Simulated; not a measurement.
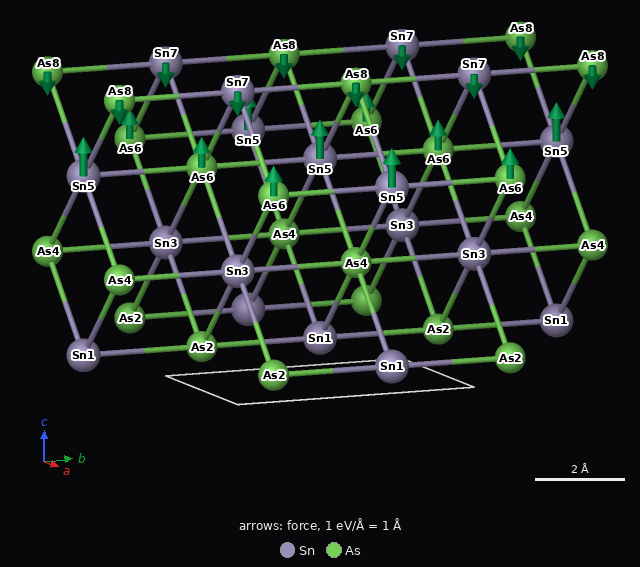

Starting geometry of a slab of composition SnAs (cut from the Fm-3m phase) with the computed forces as green arrows. Style: ball-and-stick. Shown: the cell of the calculation, outlined in the plane, without the vacuum, slightly off an axis.

Case: clean slab, lower half held. The slab is the (1 1 0) face of SnAs. 4 atoms are held fixed.

Level of theory: DFT PBE, scalar-relativistic, plane waves, PAW.

Input
```yaml
crystal:
  lattice:
    - [4.1029708551, 0.0, 0.0]
    - [0.0, 5.8024770294, 0.0]
    - [0.0, 0.0, 23.1544562827]
  atoms:
    - { symbol: Sn, position: [0.5, 0.5, 0.3670999611] }
    - { symbol: As, position: [0.5, 0.0, 0.3670999611] }
    - { symbol: Sn, position: [0.0, 0.0, 0.455699987] }
    - { symbol: As, position: [0.0, 0.5, 0.455699987] }
    - { symbol: Sn, position: [0.5, 0.5, 0.544300013] }
    - { symbol: As, position: [0.5, 0.0, 0.544300013] }
    - { symbol: Sn, position: [0.0, 0.0, 0.6329000389] }
    - { symbol: As, position: [0.0, 0.5, 0.6329000389] }
basis:
  ecutwfc: 420
kpoints:
  mp_grid: { grid: [7, 5, 1] }
hamiltonian:
  xc: pbe
scf:
  occupations: { method: gaussian, width: 0.1 }
output:
  forces: true
  eigenvalues: true
relax:
  adjacent_minimum: "off"
  f_tol: 0.03
  max_steps: 70
  constraints: [{ sites: [0, 1, 2, 3] }]
efield:
  axis: 3
  dipole_correction: true
  ramp_width: 0.04
```

Command:
```bash
dft run input.yaml --threads 2 --pin off --max-ram 6144MiB --backend cpu --events-out ev --progress --plain --runs-dir out
```

What follows when this structure is relaxed?

It isn't relaxed: the largest force vector, on Sn5, is 0.90 eV/Å. The final displacements follow the starting forces only in part (cosine between the two patterns 0.80). Sn5 moves most: 0.23 Å along the normal (+c). By element the largest moves are Sn 0.23 Å, As 0.15 Å. The cell stays as it was. Near-neighbour distances that change, for instance: As4–Sn5 2.901 → 3.069 Å, As6–Sn7 2.901 → 2.768 Å, Sn3–As6 2.901 → 3.010 Å. Among the angles between lasting bonds that change: Sn5–As4–Sn5 90.0° → 83.9°, As4–Sn5–As4 90.0° → 83.9°, As4–Sn5–As8 180.0° → 174.1°. The energy falls by 0.164 eV per cell of the calculation in 3 geometry steps. Largest force component left free by the constraints: 0.9 eV/Å at the start, 0.016 eV/Å at the end.

Run time: a run of the PBE relaxation behind this (8 atoms in its input) took 1.8 min (wall time) on 2 threads (processor not recorded). The program was a development build.
